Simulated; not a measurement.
**HfTe3: densities and their changes**

Space group P2_1/m; not relaxed (largest force 0.5 eV/Å). The cell comes from a database of computed structures, not from a measurement.

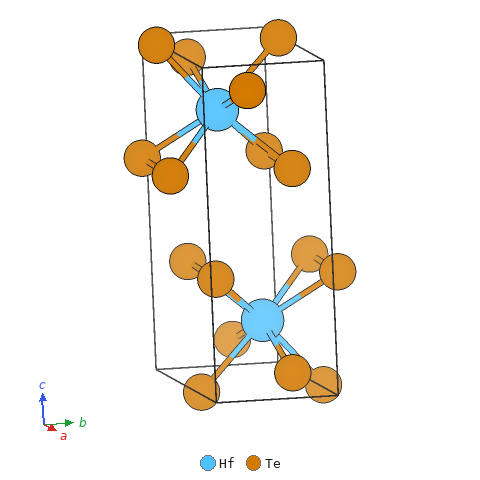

The conventional cell.

```
CELL_PARAMETERS angstrom
5.94675 0.00000 0.00000
0.00000 3.98451 0.00000
-1.41911 0.00000 10.32160
ATOMIC_POSITIONS crystal
Hf 0.28725 0.75000 0.15903
Hf 0.71275 0.25000 0.84097
Te 0.43865 0.75000 0.67997
Te 0.56135 0.25000 0.32003
Te 0.76262 0.75000 0.04953
Te 0.23738 0.25000 0.95047
Te 0.90236 0.75000 0.67333
Te 0.09764 0.25000 0.32667
```

Computed with an electronic-structure code, DFT PBE, scalar-relativistic, plane waves, PAW.

Core electrons are frozen (PAW), so the maps are meaningful between the atoms, not at the nuclei.

## 1. Bonding charge

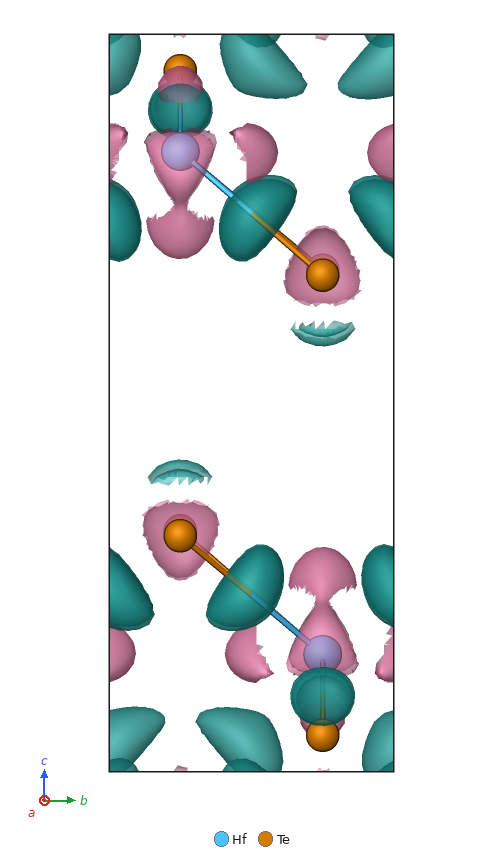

Density of the crystal less the sum of free-atom densities: teal surfaces at +0.04 and pink ones at −0.04 e/Å³, in the conventional cell seen along the a axis (the regions close to the nuclei are left out). Cores are masked to 1.0 Å (Hf) and 0.9 Å (Te).

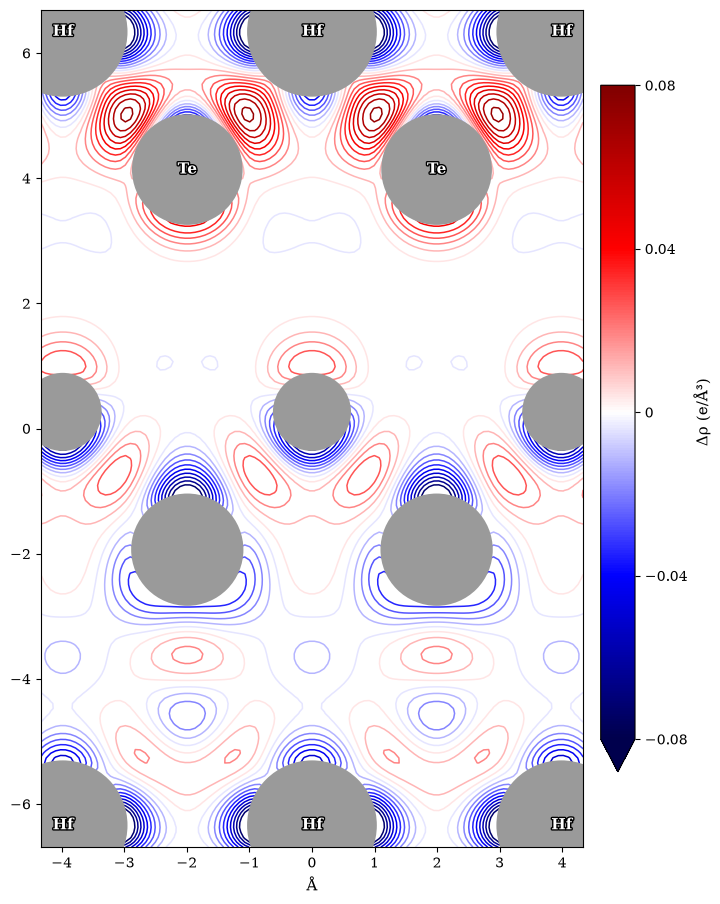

The same field as a map on the (101) plane of the conventional cell, with grey discs over the atomic cores.

Q: Describe the bonding charge.

A: Te–Te (2.77 Å): Δρ is +0.03 e/Å³ at the midpoint (this contact isn't in the plane drawn).
Hf–Te (2.93 Å): Δρ is +0.08 e/Å³ at the midpoint, with a peak of 0.09 e/Å³ 1.3 Å from Te: bond charge of a polar bond.
Over the whole cell, outside the masked cores, the largest gain, 0.09 e/Å³, lies 1.3 Å from a tellurium nucleus and 1.6 Å from a hafnium one, and the largest loss, 0.08 e/Å³, lies 1.1 Å from a hafnium nucleus.
The rearranged charge, half the integral of |Δρ|, is about 0.20 e an atom.
Bader charges: Hf +1.64 and Te −0.78 to −0.43 e.

## 2. States by energy

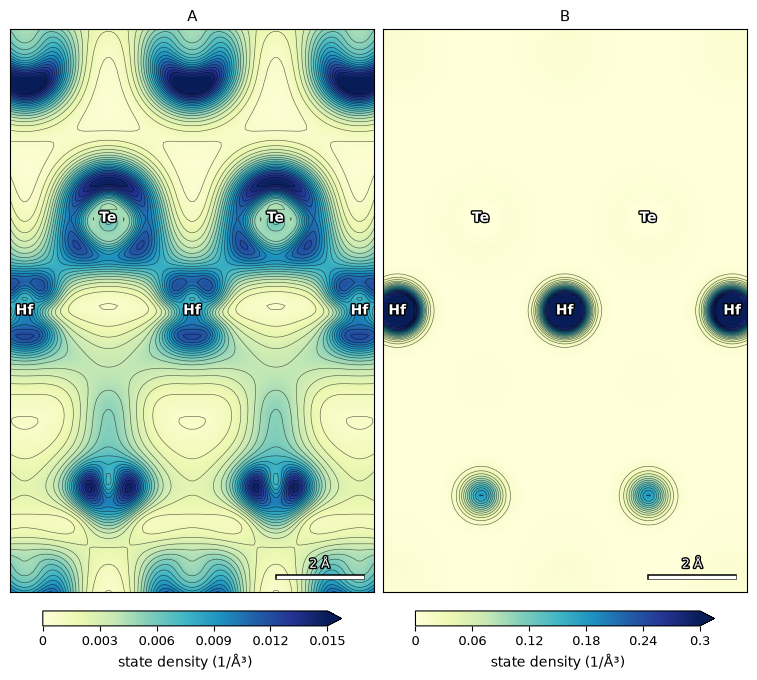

HfTe3: densities of the states in two energy windows, on the (101) plane of the conventional cell.

Q: The windows, about the Fermi level, are −12.9 to −9.1 eV and −1.2 to 0.0 eV. Which panel shows which?

A: Panel A: −1.2 to 0.0 eV, the filled states just under the Fermi level, mainly Te 5p (75 %) and Hf 5d (20 %).
Panel B: −12.9 to −9.1 eV, a separate group of bands, mainly Hf 4f (70 %) and Te 5s (25 %).
The characters are Löwdin shares on a minimal set of atomic orbitals.

## 3. Moving an atom

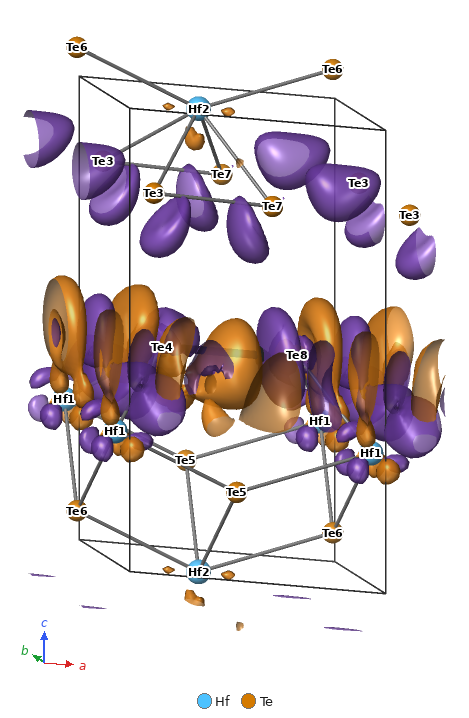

Te4 was moved by 0.05 Å along [1 0 0] in the axes of the cell drawn (arrow, not to scale). Change of the density less the rigid motion of the neutral atom's own density: orange surfaces at +0.0015 and purple ones at −0.0015 e/Å³, in the cell of the calculation (origin moved) seen slightly off an axis.

Not relaxed before the move (largest force component 0.5 eV/Å).

Q: How do the electrons respond beyond following the atom?

A: About 0.06 e is rearranged in the cell. Outside the cores the largest gain lies at the edge of the masked core of Te, and the largest loss, 0.007 e/Å³, lies 1.3 Å from a tellurium nucleus.

Q: What restoring force does the calculation give for this move?

A: The force on it changes by 0.30 eV/Å along the move, against it: a stiffness of about 5.9 eV/Å² for this sublattice shift.

## 4. Change of volume

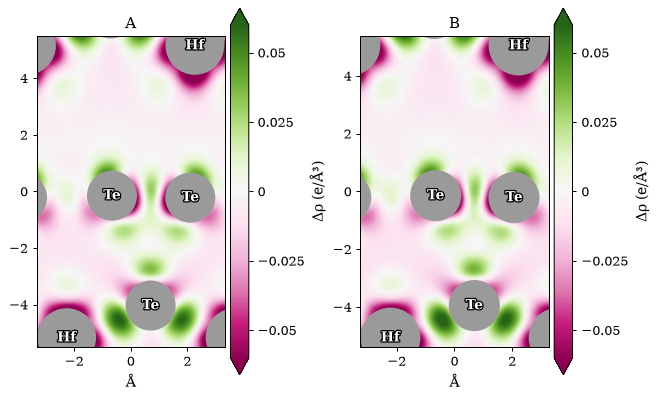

HfTe3: deformation density on the (010) plane of the conventional cell at two volumes, with the same fractional coordinates and one colour scale. Grey discs cover the cores. Panel B has 94 % of the volume of panel A.

Q: How do bonds, bonding charge and pressure respond to this change of volume?

A: From A to B, Te–Te goes from 2.77 to 2.71 Å, and Δρ at its midpoint stays at +0.03 e/Å³.
The pressure is 0.8 GPa in A and 5.3 GPa in B.
Bader charges in A: Hf +1.64 and Te −0.78 to −0.43 e; in B: Hf +1.60 and Te −0.77 to −0.41 e.
The rearranged charge is 0.20 e an atom in A and 0.20 e in B.
The scaled cell isn't relaxed: forces reach 1.1 eV/Å.

## 5. Putting it together

Charge passes from Hf (Pauling electronegativity 1.30) to Te (2.10), the direction that the scale predicts; the Bader charges fall short of whole formal charges, as they usually do. The two pressures give a mean stiffness −ΔP/Δln V of about 74 GPa over this range, with the atoms held at their fractional positions.

Run times: 4 timed runs behind this (inputs of 8 atoms) took 17 to 38 s of wall time each, on 2 threads of AMD EPYC 9R45 (Zen 5). Launch command: `dft run input.yaml --threads 2 --pin off --max-ram 4096MiB --backend cpu --events-out ev --progress --plain --runs-dir out`. The hosts were shared, and the program was a development build.
